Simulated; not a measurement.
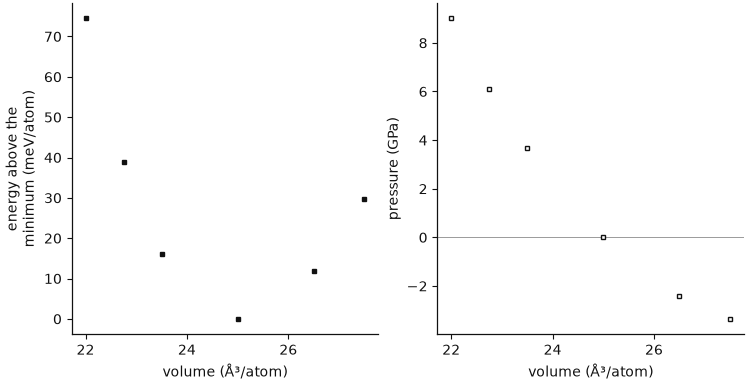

Plotted: energy above the minimum and pressure against volume for SbAs, space group R3m (No. 160).

Cell as given: a = 4.216 Å, b = 4.216 Å, c = 4.216 Å, α = 57.56°, β = 57.56°, γ = 57.56°; 2 atoms.

How it was computed, with an electronic-structure code: third-order Birch-Murnaghan fit to density functional energies at scaled volumes of the given relaxed cell, shape and atoms relaxed at each volume (as far as symmetry leaves them free); energies count from the fitted minimum; plane waves with PAW datasets, Γ-centred k mesh. Level: PBE with D3(BJ), no spin polarisation.

| setting | value |
| --- | --- |
| wave cutoff | 420 eV |
| k mesh | 12×12×12 |
| occupations | Gaussian |
| smearing width | 0.1 eV |

The points at volume 24.252 Å³/atom and 25.753 Å³/atom are left out of the plot. What values does the calculation give there?

```tsv
volume (Å³/atom)	energy above the minimum (meV/atom)	pressure (GPa)
24.252	3.6	1.64
25.753	3.1	-1.37
```

Time and hardware: 8 of the runs behind this (inputs of 2 atoms) took 33 to 95 s of wall time each (median 74 s), on 1 to 2 threads of Arm Neoverse V2 or Intel Xeon 6975P-C (Granite Rapids). The hosts were shared, and the program was a development build.
